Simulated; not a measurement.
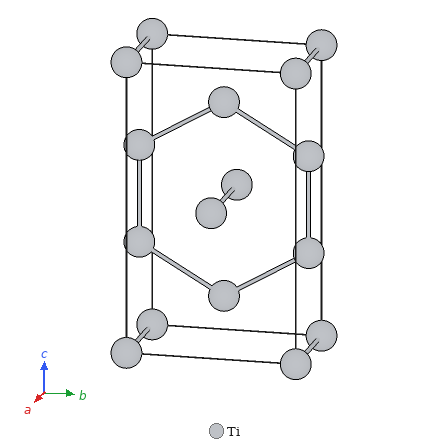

System: Ti, space group P6/mmm (No. 191). The picture shows the cell.

The given structure:
```xyz
6
Lattice="0.0000 0.0000 2.8246 4.5680 0.0000 0.0000 0.0000 7.9120 0.0000" Properties=species:S:1:pos:R:3 pbc="T T T"
Ti    2.2840    3.9560    0.0000
Ti    0.0000    0.0000    0.0000
Ti    0.0000    2.6373    1.4123
Ti    2.2840    6.5934    1.4123
Ti    2.2840    1.3187    1.4123
Ti    0.0000    5.2747    1.4123
```

Displacement pattern for amplitude 1 (x, y, z for each atom, in the order of the cell):
```
atom      x     y     z
 Ti1   1.00  0.00  0.00
 Ti2  -1.00  0.00  0.00
 Ti3   0.38  0.00  0.00
 Ti4  -0.38  0.00  0.00
 Ti5  -0.38  0.00  0.00
 Ti6   0.38  0.00  0.00
```

How it was computed, with an electronic-structure code: a normal mode of the cell frozen into a crystal at growing amplitude, by plane-wave density functional theory with PAW datasets, free energies less that of the undisturbed cell; scalar-relativistic. Level: r2SCAN, no spin polarisation.

wave cutoff 500 eV; k mesh 16×10×6; occupations Gaussian; smearing width 0.15 eV; k shift (0, 0, 0) (mesh steps); start relaxed.

The points at mode amplitude −0.15, −0.05, 0.1 and 0.2 follow from computed ones by symmetry.

Describe the result: the energy change against mode amplitude. The mode amplitude takes the values −0.200, −0.150, −0.100, −0.050, 0.000, 0.025, 0.050, 0.075, 0.100, 0.125, 0.150, 0.175, 0.200 Å.

The energy rises on both sides of the starting structure, which is therefore the lowest of these points. The energy change is 110.4 meV/cell at mode amplitude −0.200 Å and 110.4 meV/cell at 0.200 Å; the lowest computed point is at mode amplitude 0.000 Å (0.0 meV/cell). The harmonic force constant k (E = k x²/2 near the start) is 5.16 eV/Å². The phonon wavenumber is 107 cm⁻¹.

| mode amplitude, largest move (Å) | energy change (meV/cell) |
| --- | --- |
| −0.200 | 110.4 |
| −0.150 | 60.4 |
| −0.100 | 26.3 |
| −0.050 | 6.5 |
| 0.000 | 0.0 |
| 0.025 | 1.6 |
| 0.050 | 6.5 |
| 0.075 | 14.7 |
| 0.100 | 26.3 |
| 0.125 | 41.5 |
| 0.150 | 60.4 |
| 0.175 | 83.4 |
| 0.200 | 110.4 |

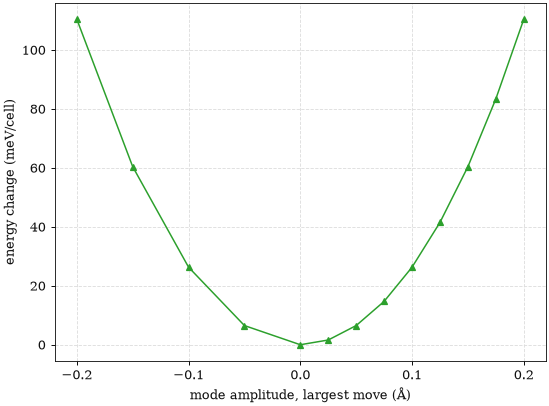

Run times: 9 of the runs behind this (r2SCAN single point; inputs of 6 atoms) needed 31 to 52 s of wall time each (median 42 s), on 2 threads of virtual AMD Turin (Zen 5). Launch command: `dft run input.yaml --threads 2 --pin off --max-ram 5120MiB --backend cpu --events-out ev --progress --plain --runs-dir out`. The hosts were shared, so the times are rough. The program was a development build.
